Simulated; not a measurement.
## GeSe: one change and its effect

System: GeSe (Pnma, 8 atoms in the cell).
Method of the first run: DFT, LDA, plane waves, PAW, no spin polarisation.

The structure derives from an entry of the Crystallography Open Database. The geometry comes from this level: r2scan-rvv10. Text and figures count atoms from 1; the logs count them from 0 in places.

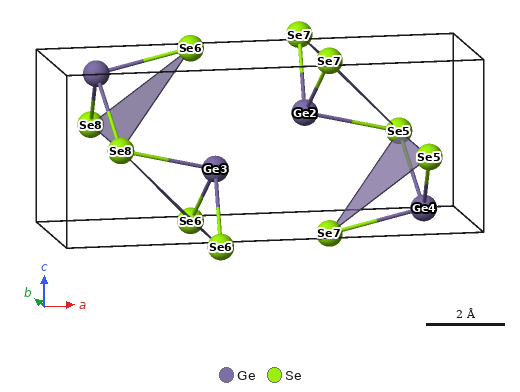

The structure (polyhedral view of the cell of the calculation, seen slightly off an axis; polyhedra are completed across the faces of the cell; atoms are numbered from 1 in the order of the input).

### Input, the first run
```yaml
crystal:
  lattice:
    - [11.0103042339, 0.0, 0.0]
    - [0.0, 3.8043314356, 0.0]
    - [0.0, 0.0, 4.536377452]
  atoms:
    - { symbol: Ge, position: [0.1254375735, 0.75, 0.8860310481] }
    - { symbol: Ge, position: [0.6254375735, 0.75, 0.6139689519] }
    - { symbol: Ge, position: [0.3745624265, 0.25, 0.3860310481] }
    - { symbol: Ge, position: [0.8745624265, 0.25, 0.1139689519] }
    - { symbol: Se, position: [0.8516134864, 0.75, 0.4877997614] }
    - { symbol: Se, position: [0.3516134864, 0.75, 0.0122002386] }
    - { symbol: Se, position: [0.6483865136, 0.25, 0.9877997614] }
    - { symbol: Se, position: [0.1483865136, 0.25, 0.5122002386] }
kpoints:
  mp_grid: { grid: [2, 6, 6] }
  band_path:
    path:
      - [0.0, 0.0, 0.0]
      - [0.5, 0.0, 0.0]
      - [0.5, 0.5, 0.0]
      - [0.0, 0.5, 0.0]
      - [0.0, 0.0, 0.5]
      - [0.5, 0.0, 0.5]
      - [0.5, 0.5, 0.5]
      - [0.0, 0.5, 0.5]
    npoints: 1
hamiltonian:
  xc: lda
scf:
  occupations: { method: fixed }
  n_extra_bands: 6
output:
  forces: true
  stress: true
  eigenvalues: true
```

Launched with:
```bash
dft run input.yaml --threads 4 --pin off --max-ram 7372MiB --backend cpu --events-out ev --progress --plain --runs-dir out
```

Hardware: 4 threads of Arm Neoverse V1, 24 GiB of memory available, shared host.

### Output, shortened to warnings, some set-up lines, iterations and results (the first run)
```
Basis set: ecut = 420 eV, 3735 PW (Γ)
Symmetry: 8 space group operations
k-points: 32 of 72
Initial density: superposition of atomic densities (neutral atoms: chi_scale 0, normalization atom), corrected by the library's trained network
[...]
SCF iter   1: F=—  HF=-38397.482281 eV  |F-HF|=—  |Δ(HF+E_count)|=         —  Δρ=4.39e-3  dr2=2.30e-2  ethr=1.77e-3  ⟨swp⟩=4.9  Hψ=6618  notcnv=0  defer=113
SCF iter   2: F=—  HF=-38397.472858 eV  |F-HF|=—  |Δ(HF+E_count)|=   9.42e-3  Δρ=2.43e-3  dr2=6.89e-3  ethr=1.92e-5  ⟨swp⟩=3.0  Hψ=4204  notcnv=0  defer=120
SCF iter   3: F=—  HF=-38397.470953 eV  |F-HF|=—  |Δ(HF+E_count)|=   1.91e-3  Δρ=4.94e-4  dr2=2.94e-4  ethr=5.74e-6  ⟨swp⟩=2.0  Hψ=2637  notcnv=0  defer=120
SCF iter   4: F=—  HF=-38397.470825 eV  |F-HF|=—  |Δ(HF+E_count)|=   1.28e-4  Δρ=1.29e-4  dr2=2.44e-5  ethr=2.45e-7  ⟨swp⟩=2.0  Hψ=3176  notcnv=0  defer=84
SCF iter   5: F=—  HF=-38397.470815 eV  |F-HF|=—  |Δ(HF+E_count)|=   1.01e-5  Δρ=4.48e-5  dr2=3.46e-6  ethr=2.03e-8  ⟨swp⟩=2.0  Hψ=3333  notcnv=0  defer=59
SCF iter   6: F=—  HF=-38397.470814 eV  |F-HF|=—  |Δ(HF+E_count)|=   3.22e-7  Δρ=1.02e-5  dr2=2.81e-7  ethr=2.89e-9  ⟨swp⟩=2.0  Hψ=3969  notcnv=0  defer=59
SCF iter   7: F=-38397.470814 eV  HF=-38397.470814 eV  |F-HF|=4.38e-8  |Δ(HF+E_count)|=   4.48e-9  Δρ=2.97e-6  dr2=2.26e-8  ethr=8.33e-11  ⟨swp⟩=9.3  Hψ=10102  notcnv=0
SCF 1 converged in 7 iterations: F = -38397.470814 eV  dr2 = 2.26e-8
NSCF: frozen V_eff on 8 k-points
SCF converged after 7 iterations
Free energy (F): -38397.470814 eV
Harris-Foulkes:  -38397.470814 eV  (|F-HF|=4.38e-8)
Internal energy: -38397.470814 eV  (E = F + TS)
E sigma→0 (E₀):  -38397.470814 eV
Fermi energy:    7.858275 eV
--- Per-component energies (eV) ---
  E_band       = -2178.248761
  E_kinetic    = 915.619409
  E_local      = -19267.524279  (includes V_loc(G=0)·N_el)
  E_nonlocal   = -686.959254
  E_hartree    = 8945.919340
  E_xc         = -713.816845
  E_vxc        = -652.013192  (∫ρ·V_xc dr)
  E_paw        = -15054.169895  (= ΣΔE_a)
  E_vpaw       = -379.204492  (= ΣTr[D̂ρ^β])
  E_aug_tail   = -0.001379  (compensation charges beyond the density's cutoff)
  E_ewald      = -12553.040665
  E_core_change = 16.502754  (= ΣΔE_core)
  E_smearing   = -0.000000  (= −TS)
  E_closure    = -0.000000  (closes the sum)
  Σ components = -38397.470814   (vs F -38397.470814, Δ=0.00e0)
--- Forces (eV/Å), atoms counted from 1 ---
  atom   1  Ge    -0.02088116     0.00000000     0.02346934
  atom   2  Ge    -0.02088116    -0.00000000    -0.02346934
  atom   3  Ge     0.02088116     0.00000000     0.02346934
  atom   4  Ge     0.02088116    -0.00000000    -0.02346934
  atom   5  Se     0.01627945     0.00000000     0.04469880
  atom   6  Se     0.01627945    -0.00000000    -0.04469880
  atom   7  Se    -0.01627945     0.00000000     0.04469880
  atom   8  Se    -0.01627945    -0.00000000    -0.04469880
  max |Σ_I F_I| component: 1.39e-17 eV/Å
--- Stress (GPa, compression-positive) ---
       -2.281196       0.000000       0.000000
        0.000000      -2.065700      -0.000000
        0.000000      -0.000000      -2.598840
  P = ⅓ Tr σ = -2.3152 GPa (-23.152 kbar)
```

The second run used a changed input.

### The two runs side by side

| quantity | the first run | the second run |
| --- | --- | --- |
| outcome | converged | converged |
| free energy per atom (eV) | −4799.6839 | −4890.7128 |
| gap on the mesh (eV) | 0.77 | 1.04 |
| pressure (GPa) | −2.32 | 0.89 |
| largest force (eV/Å) | 0.048 | 0.032 |
| SCF iterations | 7 | 8 |
| irreducible k-points | 32 | 32 |
| plane waves at Γ | 3735 | 4789 |
| wall time (shared host) | 9.1 s | 19 s |

Which change of the input explains these differences?

The change (lines with − go, lines with + come):
```diff
-  xc: lda
+  xc: r2scan
```

The total energies belong to different methods, so their difference says nothing on which is more stable or more accurate. The gap on the mesh goes from 0.77 to 1.04 eV. The pressure goes from −2.32 to 0.89 GPa. The functional changes from LDA to r2SCAN. The SCF takes 8 iterations against 7. The default cutoff goes from 420 to 500 eV with the change. The plane waves at Γ go from 3735 to 4789. On the same kind of shared host the second run took about 2.1 times as long.

### Output, shortened to warnings, some set-up lines, iterations and results (the second run)
```
Basis set: ecut = 500 eV, 4789 PW (Γ), exchange–correlation on 324×120×144 points (64 copies of the dense FFT grid, shifted against one another)
Symmetry: 8 space group operations
k-points: 32 of 72
Initial density: superposition of atomic densities (neutral atoms: chi_scale 0, normalization atom), corrected by the library's trained network
[...]
SCF iter   1: F=—  HF=-39125.667959 eV  |F-HF|=—  |Δ(HF+E_count)|=         —  Δρ=5.42e-3  dr2=4.03e-2  dr2_τ=1.44e-2  ethr=1.77e-3  ⟨swp⟩=5.0  Hψ=6637  notcnv=0  defer=115
SCF iter   2: F=—  HF=-39125.701008 eV  |F-HF|=—  |Δ(HF+E_count)|=   3.30e-2  Δρ=2.63e-3  dr2=1.37e-2  dr2_τ=1.50e-4  ethr=3.36e-5  ⟨swp⟩=2.0  Hψ=4552  notcnv=0  defer=120
SCF iter   3: F=—  HF=-39125.701577 eV  |F-HF|=—  |Δ(HF+E_count)|=   5.69e-4  Δρ=1.28e-3  dr2=2.88e-3  dr2_τ=3.95e-5  ethr=1.14e-5  ⟨swp⟩=2.0  Hψ=2600  notcnv=0  defer=120
SCF iter   4: F=—  HF=-39125.702113 eV  |F-HF|=—  |Δ(HF+E_count)|=   5.36e-4  Δρ=2.69e-4  dr2=1.25e-4  dr2_τ=3.97e-6  ethr=2.40e-6  ⟨swp⟩=2.1  Hψ=3384  notcnv=0  defer=120
SCF iter   5: F=—  HF=-39125.702157 eV  |F-HF|=—  |Δ(HF+E_count)|=   4.46e-5  Δρ=1.13e-4  dr2=2.52e-5  dr2_τ=5.88e-7  ethr=1.04e-7  ⟨swp⟩=2.0  Hψ=3973  notcnv=0  defer=59
SCF iter   6: F=—  HF=-39125.702260 eV  |F-HF|=—  |Δ(HF+E_count)|=   1.03e-4  Δρ=2.53e-5  dr2=1.56e-6  dr2_τ=2.54e-8  ethr=2.10e-8  ⟨swp⟩=2.0  Hψ=3973  notcnv=0  defer=59
SCF iter   7: F=—  HF=-39125.702261 eV  |F-HF|=—  |Δ(HF+E_count)|=   9.04e-7  Δρ=8.96e-6  dr2=1.74e-7  dr2_τ=6.40e-9  ethr=1.30e-9  ⟨swp⟩=2.0  Hψ=2693  notcnv=0  defer=59
SCF iter   8: F=-39125.702261 eV  HF=-39125.702261 eV  |F-HF|=5.48e-9  |Δ(HF+E_count)|=   2.40e-8  Δρ=2.55e-6  dr2=1.36e-8  dr2_τ=1.43e-10  ethr=8.33e-11  ⟨swp⟩=9.4  Hψ=8383  …
SCF 1 converged in 8 iterations: F = -39125.702261 eV  dr2 = 1.36e-8
NSCF: frozen V_eff on 8 k-points
SCF converged after 8 iterations
Free energy (F): -39125.702261 eV
Harris-Foulkes:  -39125.702261 eV  (|F-HF|=5.48e-9)
Internal energy: -39125.702261 eV  (E = F + TS)
E sigma→0 (E₀):  -39125.702261 eV
Fermi energy:    7.980494 eV
--- Per-component energies (eV) ---
  E_band       = -2222.839846
  E_kinetic    = 911.390127
  E_local      = -19217.132492  (includes V_loc(G=0)·N_el)
  E_nonlocal   = -718.508518
  E_hartree    = 8947.909227
  E_xc         = -667.969474
  E_vxc        = -692.089127  (∫ρ·V_xc dr)
  E_paw        = -15816.947564  (= ΣΔE_a)
  E_vpaw       = -438.397550  (= ΣTr[D̂ρ^β])
  E_aug_tail   = -0.000758  (compensation charges beyond the density's cutoff)
  E_vtau       = 36.078691  (kinetic-family band-sum trace: ∫τ·v_τ [+ j·A + Jᵃ·Aᵃ] dr)
  E_ewald      = -12553.040665
  E_core_change = -11.402144  (= ΣΔE_core)
  E_smearing   = -0.000000  (= −TS)
  E_closure    = 0.000000  (closes the sum)
  Σ components = -39125.702261   (vs F -39125.702261, Δ=0.00e0)
--- Forces (eV/Å), atoms counted from 1 ---
  atom   1  Ge     0.02344316     0.00000000    -0.02119893
  atom   2  Ge     0.02344316    -0.00000000     0.02119893
  atom   3  Ge    -0.02344316     0.00000000    -0.02119893
  atom   4  Ge    -0.02344316    -0.00000000     0.02119893
  atom   5  Se    -0.01796962     0.00000000    -0.02099787
  atom   6  Se    -0.01796962    -0.00000000     0.02099787
  atom   7  Se     0.01796962     0.00000000    -0.02099787
  atom   8  Se     0.01796962    -0.00000000     0.02099787
  max |Σ_I F_I| component: 1.39e-17 eV/Å
--- Stress (GPa, compression-positive) ---
        0.883000      -0.000000       0.000000
       -0.000000       0.851790      -0.000000
        0.000000      -0.000000       0.921308
  P = ⅓ Tr σ = 0.8854 GPa (8.854 kbar)
```
